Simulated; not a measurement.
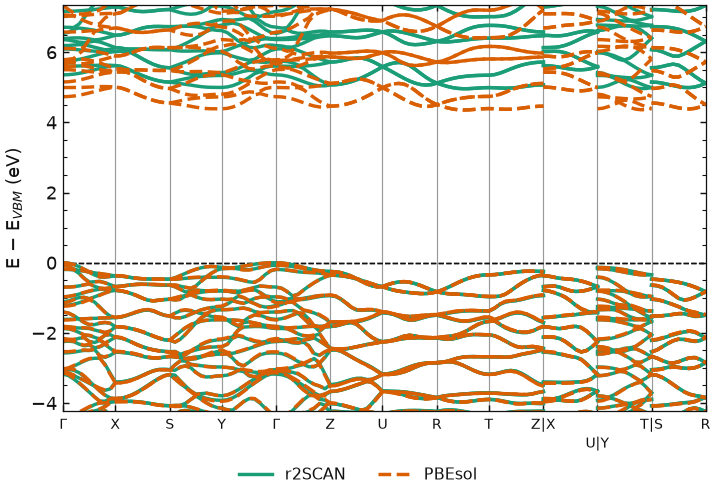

Band structures of HfO₂, space group Pca2_1 (No. 29), 12 atoms in the cell, by two methods on the same cell. Each is counted from its own valence-band top.

### How do the methods compare?

r2SCAN gives a gap of 4.96 eV along the path and PBEsol gives a gap of 4.35 eV along the path. Over the top 3 filled bands the two differ by 0.00 eV on average.

Settings. r2SCAN: DFT r2SCAN, scalar-relativistic, plane waves, PAW, no spin polarisation, 4×6×6 k mesh, 500 eV cutoff. PBEsol: DFT PBEsol, scalar-relativistic, plane waves, PAW, no spin polarisation, 4×6×6 k mesh, 420 eV cutoff, Gaussian smearing of 0.02 eV.

Spin-orbit coupling is left out, which matters for Hf.

Wall times with 12 atoms in the input: PBEsol single point, 78 s; r2SCAN single point, 2.2 min. They ran on 4 threads of Intel Xeon at 2.7 GHz. Each time covers all that its run computed. The hosts were shared, and the program was a development build.
